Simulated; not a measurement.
Input structure:

```yaml
crystal:
  lattice:
    - [2.90516, 0.00000, 0.00000]
    - [-1.45258, 2.51594, 0.00000]
    - [0.00000, 0.00000, 3.90106]
  atoms:
    - { symbol: W, position: [0.66667, 0.33333, 0.50000] }
    - { symbol: N, position: [0.00000, 0.00000, 0.81883] }
    - { symbol: N, position: [0.00000, 0.00000, 0.18117] }
```

**What structure is this?**

The solid is WN$_{2}$. The lattice is primitive hexagonal and the space group P-6m2 (No. 187). It has 3 atoms to the cell (1 W, 2 N). W bonds to six W and six N (2.91 Å to W, 2.09 Å to N). About every N there are three W and one N (2.09 Å to W, 1.41 Å to N). The bonds build a three-dimensional framework.

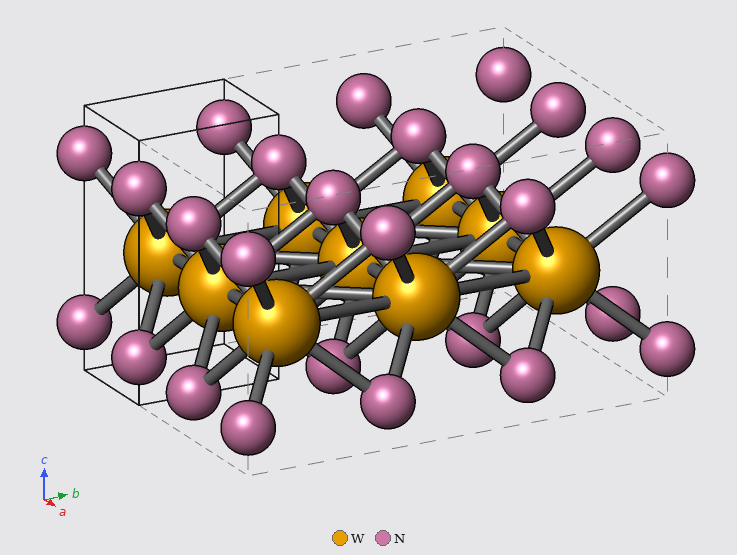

Shown here is a ball-and-stick view of the crystal, taken slightly off an axis. The conventional unit cell (solid box) is repeated to 3×3×1 cells. Colours: tungsten orange, nitrogen pink.

The cell started as a structure listed in the Materials Project. A relaxation with DFT PBE+D3(BJ), scalar-relativistic, plane waves, PAW gave the geometry drawn.

Timing: the PBE+D3(BJ) cell relaxation behind this (3 atoms in its input) needed 66 s of wall time on one thread of Intel Xeon at 2.5 GHz (Skylake/Cascade Lake), with a peak memory of 0.38 GiB. The host was shared, so the time is rough. The program was a development build.
